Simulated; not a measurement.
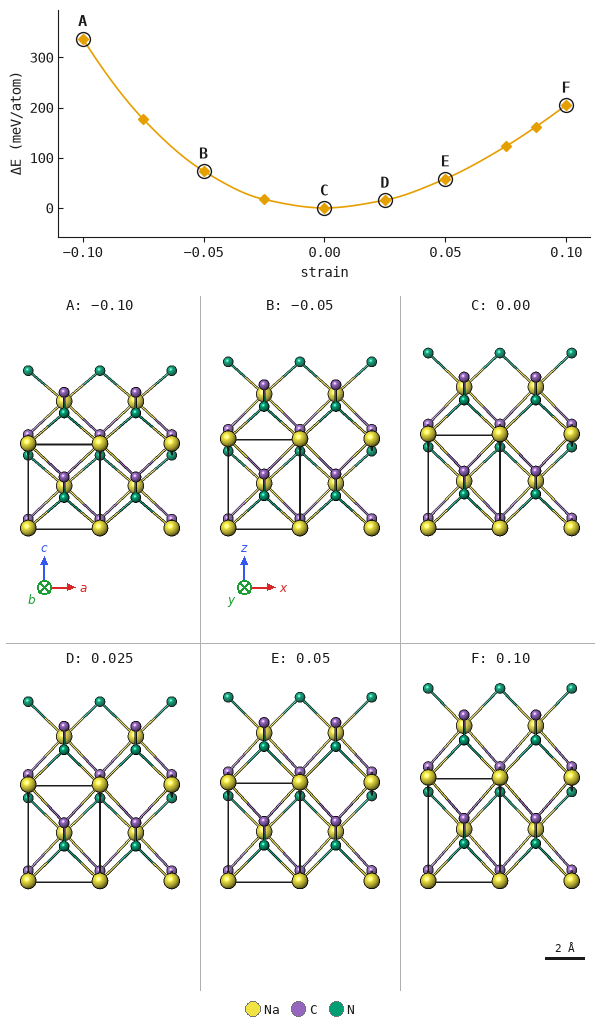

A scan of solid NaCN (Imm2): the cell is strained along z alone, with the atoms kept at their fractional coordinates. x, y and z are the Cartesian axes of the input. The lettered frames are marked on the plot. The picture is a ball-and-stick view of the conventional cell (2 times the calculation's cell), repeated 2 × 1 × 2 with one cell outlined, seen along the b axis. Lengths and directions refer to the drawn axes.

These are results of DFT PBE, scalar-relativistic, plane waves, PAW, not measurements. (plane-wave cutoff 420 eV; k-point mesh 8 × 8 × 8; occupations gaussian; smearing width 0.05 eV; no spin polarisation). Energies (free energies at the smearing named) are counted from the cell as listed in its source, which wasn't relaxed.

Read off the main features of the energy profile.

The lowest computed point lies at the strain 0.00 (0 meV/atom). The distortion keeps the space group Imm2. At the strain −0.10 the cell of the drawing goes c 4.830 → 4.347 Å.

The computed points:

| strain | ΔE (meV/atom) |
| --- | --- |
| −0.1000 | 338 |
| −0.0750 | 177 |
| −0.0500 | 74 |
| −0.0250 | 17 |
| 0.0000 | 0 |
| 0.0250 | 16 |
| 0.0500 | 58 |
| 0.0750 | 123 |
| 0.0875 | 162 |
| 0.1000 | 205 |

Time and hardware: 10 of the runs behind this (PBE single point; inputs of 3 atoms) took 1.3 to 1.8 s of wall time each (median 1.4 s), on one thread (processor not recorded). The program was a development build.
